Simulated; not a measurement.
# ZnIn2Te4: a trial structure relaxed, part 2 of 3

Where does ZnIn2Te4 go from the start given, structure reported for this formula (I-4, No. 82)?

DFT PBE, scalar-relativistic, plane waves, PAW. The steps go on from the part before.

### Step 3. Rough relaxation on the coarse mesh

The COD entry's cell or inner coordinates are ideal or old and differ from later refinements, so a difference from it is no clean test against experiment.

File input.yaml:

```yaml
crystal:
  lattice:
    - [-3.061, 3.061, 6.12]
    - [3.061, -3.061, 6.12]
    - [3.061, 3.061, -6.12]
  atoms:
    - { symbol: Zn, position: [0.0, 0.0, 0.0] }
    - { symbol: In, position: [0.5, 0.5, 0.0] }
    - { symbol: In, position: [0.75, 0.25, 0.5] }
    - { symbol: Te, position: [0.375, 0.375, 0.5] }
    - { symbol: Te, position: [0.625, 0.125, 0.0] }
    - { symbol: Te, position: [0.875, 0.875, 0.5] }
    - { symbol: Te, position: [0.125, 0.625, 0.0] }
basis:
  ecutwfc: 420
kpoints:
  mp_grid: { grid: [4, 4, 4] }
hamiltonian:
  xc: pbe
scf:
  occupations: { method: gaussian, width: 0.1 }
  lower_state_search: "off"
output:
  forces: true
  stress: true
  eigenvalues: true
relax:
  adjacent_minimum: "off"
  f_tol: 0.04
  max_steps: 70
  cell: { stress_tol: 0.4 }
```

Started as:

```
$ dft run input.yaml --threads 1 --pin off --max-ram 2560MiB --backend cpu --events-out ev --progress --plain --runs-dir out
```

Standard output:

```text
Warning: RAYON_NUM_THREADS=1 ignored (pool sized by the plan → 1); use --threads N
Engine: dft, aarch64-unknown-linux-gnu
Pseudopotentials: kind: paw
Pseudopotential: Zn, paw, valence charge 12, recommended cutoff 420 eV (normal), Zn.paw
Pseudopotential: In, paw, valence charge 13, recommended cutoff 420 eV (normal), In.paw
Pseudopotential: Te, paw, valence charge 16, recommended cutoff 420 eV (normal), Te.paw
Functional definition: PBE
  parameter kappa = 0.804
  parameter beta = 0.06672455060314922
  exchange = pbe_x(kappa = kappa, mu = beta*pi^2/3)
  correlation = pbe_c(beta = beta)
Crystal: 7 atoms, lattice volume = 229.371 Å³
Basis set: ecut = 420 eV, 4493 PW (Γ), exchange–correlation on 108×108×108 points (8 copies of the dense FFT grid, shifted against one another)
Bands: 62, of which v1, the nominal top of the filled ones, is band 51 counted from 1 (50 counted from 0)
Symmetry: 4 space group operations
Space group: I-4 (ITA 82), of the structure as read, at distance tolerance 6.1e-5 Å
k-points: 14 of 64 (time reversal used)
Non-local potential: Zn, projectors of the file, l = 0: 2, l = 1: 2, l = 2: 3, l = 3: 1
Non-local potential: In, projectors of the file, l = 0: 2, l = 1: 2, l = 2: 2, l = 3: 2
Non-local potential: Te, projectors of the file, l = 0: 2, l = 1: 2, l = 2: 2, l = 3: 2
PAW form: soft (Blöchl's): semilocal exchange-correlation on the pseudo side does not see the compensation charge
PAW one-centre angular grid: Zn, 590 points (default); XC on 64 Gauss nodes
PAW one-centre angular grid: In, 590 points (default); XC on 64 Gauss nodes
PAW one-centre angular grid: Te, 590 points (default); XC on 64 Gauss nodes
Initial density: superposition of atomic densities (neutral atoms: chi_scale 0, normalization atom), corrected by the library's trained network
Initial wavefunctions: pseudopotential atomic-orbital guess
Functional: x = pbe(κ = 0.804, μ = 0.2195149727645171), c = pbe(β = 0.06672455060314922)
SCF iter   1: F=—  HF=-42436.033893 eV  |F-HF|=—  |Δ(HF+E_count)|=         —  Δρ=7.96e-4  dr2=1.83e-3  ethr=1.77e-3  ⟨swp⟩=8.0  Hψ=3831  notcnv=0  defer=2
preconditioner: auto → Resta (q_TF=auto, 2.384 Å⁻¹)  ε∞=3.4  [insulator: Δε(μ)=1.252 eV  Ē_g=12.515 eV  σ=0.100 eV  W_gap=1.00  n_scr=60 (ndim 8)  ℏωp=19.3 eV  f_vac=0.100  D(μ)=0.00/eV (n_scr^D=0)  ε∞_Penn≈3.4]
SCF iter   2: F=—  HF=-42436.032995 eV  |F-HF|=—  |Δ(HF+E_count)|=   8.97e-4  Δρ=4.67e-4  dr2=7.36e-4  ethr=1.80e-6  ⟨swp⟩=3.0  Hψ=1833  notcnv=0  defer=2
SCF iter   3: F=—  HF=-42436.033029 eV  |F-HF|=—  |Δ(HF+E_count)|=   3.34e-5  Δρ=2.34e-4  dr2=1.45e-4  ethr=7.21e-7  ⟨swp⟩=2.1  Hψ=1110  notcnv=0  defer=2
SCF iter   4: F=—  HF=-42436.033145 eV  |F-HF|=—  |Δ(HF+E_count)|=   1.16e-4  Δρ=1.01e-4  dr2=1.89e-5  ethr=1.42e-7  ⟨swp⟩=2.8  Hψ=1375  notcnv=0  defer=2
SCF iter   5: F=—  HF=-42436.033145 eV  |F-HF|=—  |Δ(HF+E_count)|=   3.50e-7  Δρ=5.74e-5  dr2=1.11e-5  ethr=1.85e-8  ⟨swp⟩=2.0  Hψ=1042  notcnv=0  defer=2
SCF iter   6: F=—  HF=-42436.033145 eV  |F-HF|=—  |Δ(HF+E_count)|=   4.60e-7  Δρ=1.70e-5  dr2=1.14e-6  ethr=1.09e-8  ⟨swp⟩=2.0  Hψ=1038  notcnv=0  defer=2
SCF iter   7: F=-42436.033146 eV  HF=-42436.033146 eV  |F-HF|=1.67e-8  |Δ(HF+E_count)|=   5.45e-7  Δρ=3.59e-6  dr2=3.41e-8  ethr=9.80e-11  ⟨swp⟩=9.4  Hψ=4415  notcnv=0
SCF 1 converged in 7 iterations: F = -42436.033146 eV  dr2 = 3.41e-8
relax step   1: F+E_penalty+E_count = -42436.03314559 eV  Δ(F+E_penalty+E_count) = +0.000e0 eV  max|allowed force component| = 1.777e0 eV/Å  Δτ_max = 0.0000 Å  P = +7.770 GPa  Ω = 229.371 Å³  (7 SCF iters, dr2 threshold 1.00e-7 eV, accepted)
Crystal: 7 atoms, lattice volume = 249.796 Å³
Basis set: ecut = 420 eV, 4909 PW (Γ), exchange–correlation on 108×108×108 points (8 copies of the dense FFT grid, shifted against one another)
Initial density: handed on by an earlier stage of this run
Initial wavefunctions: those handed on with the density
iter 1 solved again at ethr=9.07e-5 eV; its pass at ethr=3.10e-3 eV (dr2=9.25e-2 eV) is discarded
SCF iter   1: F=—  HF=-42437.191778 eV  |F-HF|=—  |Δ(HF+E_count)|=         —  Δρ=6.56e-3  dr2=9.33e-2  ethr=9.07e-5  ⟨swp⟩=1.7  Hψ=4595  notcnv=0
preconditioner: auto → Resta (q_TF=auto, 2.350 Å⁻¹)  ε∞=3.4  [insulator: Δε(μ)=0.836 eV  Ē_g=11.958 eV  σ=0.100 eV  W_gap=1.00  n_scr=60 (ndim 8)  ℏωp=18.5 eV  f_vac=0.113  D(μ)=0.00/eV (n_scr^D=0)  ε∞_Penn≈3.4]
SCF iter   2: F=—  HF=-42437.181835 eV  |F-HF|=—  |Δ(HF+E_count)|=   9.94e-3  Δρ=3.45e-3  dr2=2.26e-2  ethr=9.07e-5  ⟨swp⟩=2.9  Hψ=1500  notcnv=0
SCF iter   3: F=—  HF=-42437.184484 eV  |F-HF|=—  |Δ(HF+E_count)|=   2.65e-3  Δρ=8.92e-4  dr2=1.80e-3  ethr=2.22e-5  ⟨swp⟩=2.0  Hψ=1107  notcnv=0
SCF iter   4: F=—  HF=-42437.185272 eV  |F-HF|=—  |Δ(HF+E_count)|=   7.88e-4  Δρ=6.66e-4  dr2=7.99e-4  ethr=1.76e-6  ⟨swp⟩=3.0  Hψ=1223  notcnv=0
SCF iter   5: F=—  HF=-42437.184989 eV  |F-HF|=—  |Δ(HF+E_count)|=   2.83e-4  Δρ=1.69e-4  dr2=7.20e-5  ethr=7.83e-7  ⟨swp⟩=3.0  Hψ=1292  notcnv=0
SCF iter   6: F=—  HF=-42437.185087 eV  |F-HF|=—  |Δ(HF+E_count)|=   9.72e-5  Δρ=3.79e-5  dr2=5.85e-6  ethr=7.06e-8  ⟨swp⟩=2.0  Hψ=1108  notcnv=0
SCF iter   7: F=-42437.185099 eV  HF=-42437.185098 eV  |F-HF|=4.55e-7  |Δ(HF+E_count)|=   1.18e-5  Δρ=1.07e-5  dr2=3.84e-7  ethr=6.86e-10  ⟨swp⟩=7.7  Hψ=4491  notcnv=0
SCF 2 converged in 7 iterations: F = -42437.185099 eV  dr2 = 3.84e-7
relax step   2: F+E_penalty+E_count = -42437.18509894 eV  Δ(F+E_penalty+E_count) = -1.152e0 eV  max|allowed force component| = 1.491e-1 eV/Å  Δτ_max = 0.1950 Å  P = +0.264 GPa  Ω = 249.796 Å³  energy of the carried Pulay correction = -4.450e-3 eV  (7 SCF iters, dr2 threshold 7.00e-7 eV, accepted)
Crystal: 7 atoms, lattice volume = 249.376 Å³
iter 1 solved again at ethr=6.16e-7 eV; its pass at ethr=3.10e-3 eV (dr2=6.28e-4 eV) is discarded
SCF iter   1: F=—  HF=-42437.195530 eV  |F-HF|=—  |Δ(HF+E_count)|=         —  Δρ=5.17e-4  dr2=6.57e-4  ethr=6.16e-7  ⟨swp⟩=3.0  Hψ=4238  notcnv=0
preconditioner: auto → Resta (q_TF=auto, 2.351 Å⁻¹)  ε∞=3.4  [insulator: Δε(μ)=0.860 eV  Ē_g=11.936 eV  σ=0.100 eV  W_gap=1.00  n_scr=60 (ndim 8)  ℏωp=18.5 eV  f_vac=0.098  D(μ)=0.00/eV (n_scr^D=0)  ε∞_Penn≈3.4]
SCF iter   2: F=—  HF=-42437.195388 eV  |F-HF|=—  |Δ(HF+E_count)|=   1.42e-4  Δρ=2.44e-4  dr2=1.18e-4  ethr=6.16e-7  ⟨swp⟩=2.6  Hψ=1486  notcnv=0
SCF iter   3: F=—  HF=-42437.195380 eV  |F-HF|=—  |Δ(HF+E_count)|=   7.37e-6  Δρ=1.14e-4  dr2=2.21e-5  ethr=1.16e-7  ⟨swp⟩=2.1  Hψ=1174  notcnv=0
SCF iter   4: F=—  HF=-42437.195378 eV  |F-HF|=—  |Δ(HF+E_count)|=   2.67e-6  Δρ=4.95e-5  dr2=4.82e-6  ethr=2.17e-8  ⟨swp⟩=3.0  Hψ=1141  notcnv=0
SCF iter   5: F=-42437.195377 eV  HF=-42437.195377 eV  |F-HF|=1.14e-7  |Δ(HF+E_count)|=   7.11e-7  Δρ=1.31e-5  dr2=4.27e-7  ethr=6.86e-10  ⟨swp⟩=6.1  Hψ=4208  notcnv=0
SCF 3 converged in 5 iterations: F = -42437.195377 eV  dr2 = 4.27e-7
relax step   3: F+E_penalty+E_count = -42437.19537717 eV  Δ(F+E_penalty+E_count) = -1.028e-2 eV  max|allowed force component| = 1.201e-1 eV/Å  Δτ_max = 0.0131 Å  P = +0.184 GPa  Ω = 249.376 Å³  energy of the carried Pulay correction = -4.362e-3 eV  (5 SCF iters, dr2 threshold 7.00e-7 eV, accepted)
Crystal: 7 atoms, lattice volume = 246.409 Å³
Basis set: ecut = 420 eV, 4877 PW (Γ), exchange–correlation on 108×108×108 points (8 copies of the dense FFT grid, shifted against one another)
iter 1 solved again at ethr=7.28e-6 eV; its pass at ethr=3.10e-3 eV (dr2=7.42e-3 eV) is discarded
SCF iter   1: F=—  HF=-42437.213436 eV  |F-HF|=—  |Δ(HF+E_count)|=         —  Δρ=1.83e-3  dr2=8.39e-3  ethr=7.28e-6  ⟨swp⟩=1.6  Hψ=3993  notcnv=0
preconditioner: auto → Resta (q_TF=auto, 2.355 Å⁻¹)  ε∞=3.4  [insulator: Δε(μ)=0.843 eV  Ē_g=11.919 eV  σ=0.100 eV  W_gap=1.00  n_scr=60 (ndim 8)  ℏωp=18.6 eV  f_vac=0.087  D(μ)=0.00/eV (n_scr^D=0)  ε∞_Penn≈3.4]
SCF iter   2: F=—  HF=-42437.211431 eV  |F-HF|=—  |Δ(HF+E_count)|=   2.01e-3  Δρ=8.66e-4  dr2=1.37e-3  ethr=7.28e-6  ⟨swp⟩=2.0  Hψ=1470  notcnv=0
SCF iter   3: F=—  HF=-42437.211307 eV  |F-HF|=—  |Δ(HF+E_count)|=   1.24e-4  Δρ=3.26e-4  dr2=1.89e-4  ethr=1.34e-6  ⟨swp⟩=3.0  Hψ=1582  notcnv=0
SCF iter   4: F=—  HF=-42437.211319 eV  |F-HF|=—  |Δ(HF+E_count)|=   1.23e-5  Δρ=2.10e-4  dr2=7.23e-5  ethr=1.85e-7  ⟨swp⟩=3.0  Hψ=1132  notcnv=0
SCF iter   5: F=—  HF=-42437.211291 eV  |F-HF|=—  |Δ(HF+E_count)|=   2.84e-5  Δρ=3.70e-5  dr2=3.26e-6  ethr=7.08e-8  ⟨swp⟩=2.9  Hψ=1148  notcnv=0
SCF iter   6: F=-42437.211293 eV  HF=-42437.211293 eV  |F-HF|=1.77e-7  |Δ(HF+E_count)|=   2.42e-6  Δρ=8.39e-6  dr2=2.32e-7  ethr=6.86e-10  ⟨swp⟩=8.4  Hψ=4160  notcnv=0
SCF 4 converged in 6 iterations: F = -42437.211293 eV  dr2 = 2.32e-7
relax step   4: F+E_penalty+E_count = -42437.21129310 eV  Δ(F+E_penalty+E_count) = -1.592e-2 eV  max|allowed force component| = 2.151e-2 eV/Å  Δτ_max = 0.0493 Å  P = +0.057 GPa  Ω = 246.409 Å³  energy of the carried Pulay correction = -3.738e-3 eV  (6 SCF iters, dr2 threshold 7.00e-7 eV, accepted)
Initial wavefunctions: pseudopotential atomic-orbital guess (no wavefunctions were taken with the density)
iter 1 solved again at ethr=9.88e-7 eV; its pass at ethr=3.10e-3 eV (dr2=1.01e-3 eV) is discarded
SCF iter   1: F=—  HF=-42437.203855 eV  |F-HF|=—  |Δ(HF+E_count)|=         —  Δρ=3.82e-4  dr2=1.34e-5  ethr=9.88e-7  ⟨swp⟩=3.0  Hψ=5778  notcnv=0
preconditioner: auto → Resta (q_TF=auto, 2.355 Å⁻¹)  ε∞=3.4  [insulator: Δε(μ)=0.859 eV  Ē_g=11.912 eV  σ=0.100 eV  W_gap=1.00  n_scr=60 (ndim 8)  ℏωp=18.6 eV  f_vac=0.089  D(μ)=0.00/eV (n_scr^D=0)  ε∞_Penn≈3.4]
SCF iter   2: F=—  HF=-42437.211914 eV  |F-HF|=—  |Δ(HF+E_count)|=   8.06e-3  Δρ=1.98e-4  dr2=6.22e-6  ethr=1.31e-8  ⟨swp⟩=2.9  Hψ=1728  notcnv=0
SCF iter   3: F=—  HF=-42437.214490 eV  |F-HF|=—  |Δ(HF+E_count)|=   2.58e-3  Δρ=5.55e-5  dr2=8.28e-7  ethr=6.10e-9  ⟨swp⟩=2.0  Hψ=1162  notcnv=0
SCF iter   4: F=—  HF=-42437.214681 eV  |F-HF|=—  |Δ(HF+E_count)|=   1.92e-4  Δρ=1.13e-5  dr2=7.81e-8  ethr=8.12e-10  ⟨swp⟩=2.0  Hψ=1106  notcnv=0
SCF iter   5: F=—  HF=-42437.214688 eV  |F-HF|=—  |Δ(HF+E_count)|=   6.44e-6  Δρ=2.58e-6  dr2=1.39e-8  ethr=7.66e-11  ⟨swp⟩=2.0  Hψ=1111  notcnv=0
SCF iter   6: F=-42437.214688 eV  HF=-42437.214688 eV  |F-HF|=1.29e-8  |Δ(HF+E_count)|=   2.41e-7  Δρ=9.16e-7  dr2=3.35e-9  ethr=4.39e-12  ⟨swp⟩=6.7  Hψ=3305  notcnv=0
SCF 5 converged in 6 iterations: F = -42437.214688 eV  dr2 = 3.35e-9
relax step   5: F+E_penalty+E_count = -42437.21468803 eV  Δ(F+E_penalty+E_count) = -3.395e-3 eV  max|allowed force component| = 2.143e-2 eV/Å  Δτ_max = 0.0000 Å  P = +0.049 GPa  Ω = 246.409 Å³  stress off target by 1.22e-1 GPa  SCF on the basis re-selected at this cell (its energy is not comparable with the rows above)  (6 SCF iters)
basis re-selected at this cell: Δ(F+E_penalty+E_count) = -3.395e-3 eV, ΔP = -0.007 GPa vs the last step (what re-selecting the basis moved, of the pressure what is left beyond the Pulay correction that the steps carried, after the strain that the cell walked since its last selection, with what the two solves' SCF thresholds leave and, on support functions, any second-order correction that the steps lacked; it is no measure of the basis error at this ecutwfc). This SCF's stress stands 1.22e-1 GPa from its target on what of the cell is left free (relax.cell.stress_tol is 4.00e-1 GPa) and its largest allowed force component is 2.14e-2 eV/Å (relax.f_tol is 4.00e-2 eV/Å): within both
SCF converged after 6 iterations
Free energy (F): -42437.214688 eV
Harris-Foulkes:  -42437.214688 eV  (|F-HF|=1.29e-8)
Internal energy: -42437.214688 eV  (E = F + TS)
E sigma→0 (E₀):  -42437.214688 eV
Fermi energy:    6.693357 eV
--- Per-component energies (eV) ---
  E_band       = -1300.047435
  E_kinetic    = 1335.097298
  E_local      = -10610.840198  (includes V_loc(G=0)·N_el)
  E_nonlocal   = 107.852734
  E_hartree    = 5528.496369
  E_xc         = -1061.968508
  E_vxc        = -662.991190  (∫ρ·V_xc dr)
  E_paw        = -28788.610982  (= ΣΔE_a)
  E_vpaw       = -2526.161667  (= ΣTr[D̂ρ^β])
  E_aug_tail   = -0.001060  (compensation charges beyond the density's cutoff)
  E_ewald      = -8947.240341
  E_smearing   = -0.000000  (= −TS)
  E_closure    = -0.000000  (closes the sum)
  Σ components = -42437.214688   (vs F -42437.214688, Δ=0.00e0)
--- Forces (eV/Å), atoms counted from 1 ---
  atom   1  Zn     0.00000000     0.00000000     0.00000000
  atom   2  In     0.00000000     0.00000000     0.00000000
  atom   3  In    -0.00000000    -0.00000000     0.00000000
  atom   4  Te     0.00763048    -0.00168474     0.02143036
  atom   5  Te    -0.00168474    -0.00763048    -0.02143036
  atom   6  Te    -0.00763048     0.00168474     0.02143036
  atom   7  Te     0.00168474     0.00763048    -0.02143036
  max |Σ_I F_I| component: 1.04e-17 eV/Å
--- Stress (GPa, compression-positive) ---
        0.013340       0.000000      -0.000000
       -0.000000       0.013340      -0.000000
       -0.000000      -0.000000       0.121609
  P = ⅓ Tr σ = 0.0494 GPa (0.494 kbar)
--- Band table (eV; the first three rows and the last of 14) ---
  k-point 0: bands = ["-29.9175", "-29.9173", "-29.9163", "-29.9163", "-29.9148", "-29.9145", "-29.9145", "-29.9144", "-29.8392", "-29.8388", "-29.8383", "-29.8383", "-29.8201", "-29.8199", "-29.8191", "-29.8191", "-29.8001", "-29.7996", "-29.7994", "-29.7994", "-8.1727", "-8.1666", "-8.1666", "-8.1079", "-8.0885", "-8.0885", "-8.0637", "-8.0527", "-8.0457", "-8.0277", "-5.1222", "-3.8712", "-3.8409", "-3.8409", "-0.2844", "-0.2503", "-0.2503", "-0.2429", "-0.2283", "0.7395", "1.2288", "2.7874", "3.2880", "3.7938", "3.7938", "3.9043", "4.4219", "4.4219", "6.1973", "6.2603", "6.2603", "7.1185", "7.8087", "8.5185", "10.0187", "10.1429", "10.1429", "10.3951", "10.9140", "10.9140", "12.0971", "12.2323"]
  k-point 1: bands = ["-29.9172", "-29.9171", "-29.9166", "-29.9165", "-29.9147", "-29.9146", "-29.9145", "-29.9144", "-29.8390", "-29.8388", "-29.8384", "-29.8383", "-29.8201", "-29.8197", "-29.8192", "-29.8192", "-29.8000", "-29.7996", "-29.7994", "-29.7994", "-8.1796", "-8.1636", "-8.1578", "-8.1107", "-8.0978", "-8.0901", "-8.0624", "-8.0501", "-8.0455", "-8.0277", "-4.8404", "-4.0460", "-4.0172", "-3.8695", "-0.3016", "-0.2627", "-0.2572", "-0.2405", "-0.2228", "0.8572", "1.2549", "2.4015", "3.3121", "3.6772", "4.0391", "4.4612", "4.5618", "4.8559", "5.0088", "5.5356", "6.1346", "8.1571", "8.1786", "9.1492", "9.9540", "10.0606", "10.4206", "10.5856", "10.8814", "11.2260", "11.7405", "12.2509"]
  k-point 2: bands = ["-29.9169", "-29.9169", "-29.9168", "-29.9168", "-29.9147", "-29.9146", "-29.9146", "-29.9144", "-29.8389", "-29.8388", "-29.8384", "-29.8384", "-29.8200", "-29.8196", "-29.8193", "-29.8192", "-29.8000", "-29.7997", "-29.7994", "-29.7994", "-8.1840", "-8.1608", "-8.1477", "-8.1128", "-8.1110", "-8.0912", "-8.0613", "-8.0468", "-8.0461", "-8.0278", "-4.2972", "-4.2667", "-4.1767", "-4.0810", "-0.3108", "-0.2627", "-0.2611", "-0.2482", "-0.2206", "0.9254", "1.0448", "1.9108", "3.3037", "3.7065", "3.9607", "5.0266", "5.0969", "5.2992", "5.6531", "5.7227", "5.7668", "7.3967", "7.5741", "8.9637", "9.9704", "10.6505", "10.7290", "10.9498", "11.0630", "11.2935", "11.7741", "11.8975"]
  k-point 13: bands = ["-29.9175", "-29.9174", "-29.9163", "-29.9163", "-29.9148", "-29.9145", "-29.9145", "-29.9144", "-29.8390", "-29.8389", "-29.8383", "-29.8383", "-29.8205", "-29.8195", "-29.8191", "-29.8191", "-29.8004", "-29.7994", "-29.7994", "-29.7993", "-8.1728", "-8.1728", "-8.1464", "-8.1373", "-8.0810", "-8.0810", "-8.0664", "-8.0515", "-8.0456", "-8.0269", "-4.5884", "-4.5706", "-3.8553", "-3.8553", "-0.3207", "-0.2799", "-0.2629", "-0.2629", "-0.2355", "0.9351", "1.3165", "2.9257", "3.9825", "4.1461", "4.1461", "4.4570", "4.5656", "4.8811", "4.8811", "5.4477", "5.4477", "7.5930", "7.6107", "8.5376", "8.5376", "8.7991", "9.0456", "9.8499", "11.2397", "12.1612", "12.1612", "12.7788"]
--- Relaxed structure (4 steps of the walk, 4 accepted, 1 SCFs on fresh bases) ---
  F+E_penalty+E_count = -42437.21468803 eV   max|allowed force component| = 2.143e-2 eV/Å   (the final SCF, on the basis selected at the relaxed cell)
  cell:  # Å, volume = 246.4088 Å³
    - [-3.1297657617465733, 3.1297657617465733, 6.288870087411339]
    - [3.1297657617465733, -3.1297657617465733, 6.288870087411339]
    - [3.1297657617465733, 3.1297657617465733, -6.288870087411339]
  atoms:
    - { symbol: Zn, position: [3.238387970274529e-19, -1.4167947369951082e-19, 1.8215932332794208e-19] }
    - { symbol: In, position: [0.5, 0.5, -9.615765373487636e-20] }
    - { symbol: In, position: [0.75, 0.25, 0.5] }
    - { symbol: Te, position: [0.3464313932798885, 0.3946214998162615, 0.47837660501450296] }
    - { symbol: Te, position: [0.6053785001837386, 0.08375510519824159, -0.04819010653637293] }
    - { symbol: Te, position: [0.9162448948017585, 0.8680547882653856, 0.521623394985497] }
    - { symbol: Te, position: [0.13194521173461451, 0.6535686067201115, 0.04819010653637293] }
```

Run time: 2 min. Hardware: 1 thread of Arm Neoverse V2, shared host; peak memory 0.57 GiB.

The steps of the relaxation:

```
step  energy from step 1 (eV/cell)  largest force component (eV/Å)  pressure (GPa)  volume (Å³)
   1                        0.0000                          1.7767            7.77       229.37
   2                       -1.1520                          0.1491            0.26       249.80
   3                       -1.1622                          0.1201            0.18       249.38
   4                       -1.1781                          0.0215            0.06       246.41
   5                       -1.1815                          0.0214            0.05       246.41
```

Step 1 is the start. Step 5 repeats the geometry before it on a plane-wave basis chosen anew for that cell, so its energy need not be comparable with the rows above.

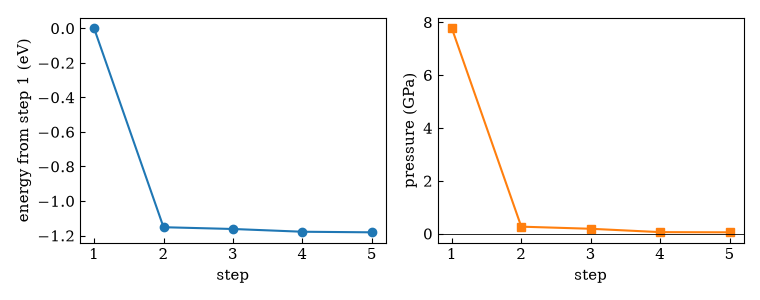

Energy and pressure along the relaxation.

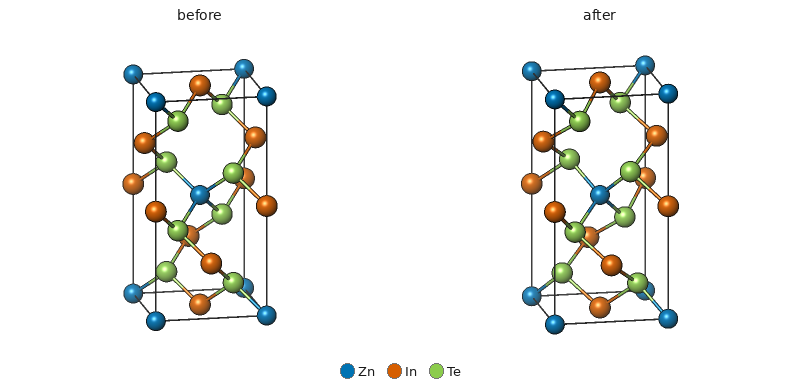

Before and after, at one scale.

Lengths and angles in the start's conventional setting:

|  | before | after | change |
| --- | --- | --- | --- |
| a (Å) | 6.122 | 6.260 | +2.2 % |
| b (Å) | 6.122 | 6.260 | +2.2 % |
| c (Å) | 12.240 | 12.578 | +2.8 % |
| volume (Å³/atom) | 32.77 | 35.20 | +7.4 % |
| shortest distance (Å) | 2.651 | 2.694 | +1.6 % |
| space group (0.01 Å) | I-4 | I-4 | same |

Forces and stress were held to the start's 4 operations: a distortion of lower symmetry was not tested.

[end of part 2 of 3]
